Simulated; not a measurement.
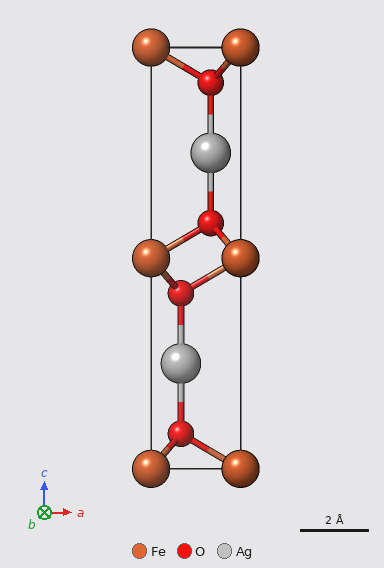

The crystal in a ball-and-stick representation, seen along the b axis. Atoms at the boundary of the conventional unit cell (the box) are drawn once for each face, edge or corner they touch.

Cell constants: a = 3.039 Å, b = 3.039 Å, c = 12.395 Å, α = 90.00°, β = 90.00°, γ = 120.00°.

A stick is drawn for Ag–O up to 2.60 Å, Fe–O up to 2.57 Å (cut-off distances).

The composition is FeAgO₂.

What is the coordination of Ag?

Two O in a linear arrangement at about 2.1 Å. Some metal-metal contacts may not be counted.

What is the topology of the bonding, in broad terms?

The bonds build a three-dimensional framework.

The cell started as a structure as deposited in the Crystallography Open Database. Earlier steps of the study may have refined or changed the cell and positions. The program was used for an electronic-structure calculation on it.

At this level of theory the cell isn't at rest (compressed, at 4 GPa), so its distances can differ from those at equilibrium, the more so the softer the solid.

Timing: the run behind this (8 atoms in its input) took 11 s (wall time) on 2 threads of Intel Xeon Platinum 8488C (Sapphire Rapids). Command: `dft run input.yaml --threads 2 --pin off --max-ram 5120MiB --backend cpu --events-out ev --progress --plain --runs-dir out`. The host was shared with other jobs. The program was a development build.
